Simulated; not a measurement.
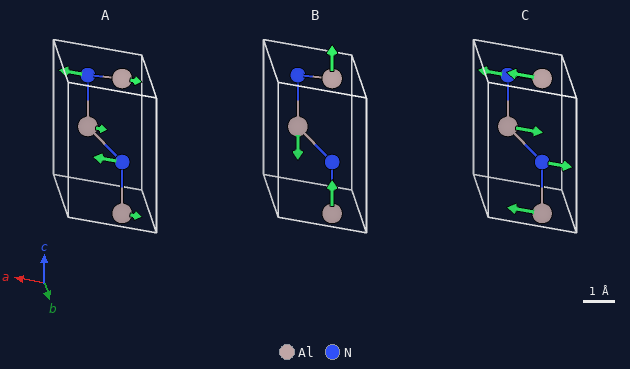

Three optical modes of a crystal of AlN at the zone centre, in no order (one member of each degenerate set). The green arrows are the displacements of the atoms (eigenvector over the root of the mass), of arbitrary overall length and sign. Style: ball-and-stick. Shown: the cell of the calculation, from a free direction.

Theory: DFT PBE, scalar-relativistic, plane waves, PAW. Set-up: plane-wave cutoff 420 eV; k-point mesh 12 × 12 × 6; occupations fixed; no spin polarisation.

Frequencies are those without the non-analytic (LO–TO) term.

> Order them from the lowest to the highest frequency (imaginary ones first).

C (237 cm⁻¹), B (535 cm⁻¹), A (648 cm⁻¹). C, E₂: All motion is along a; atoms of one kind move against one another, with no net shift of any sublattice; it mainly bends the Al–N bonds; the kinetic energy is shared as Al 71 %, N 29 %. B, B₁: The N atoms hardly move; all motion is along c; atoms of one kind move against one another, with no net shift of their sublattice; it stretches short Al–N bonds (1.91 Å). A, E₁: The N sublattice moves against the Al sublattice, along a; it stretches short Al–N bonds (1.90 Å); the kinetic energy is shared as N 66 %, Al 34 %.

Cost: the PBE phonon run behind this needed 5 min (wall time) on one thread of Arm Neoverse V2, with a peak memory of 1.1 GiB. Command: `dft run input.yaml --threads 1 --pin off --max-ram 3072MiB --backend cpu --events-out ev --progress --plain --runs-dir out`. The host was shared with other jobs. The program was a development build.
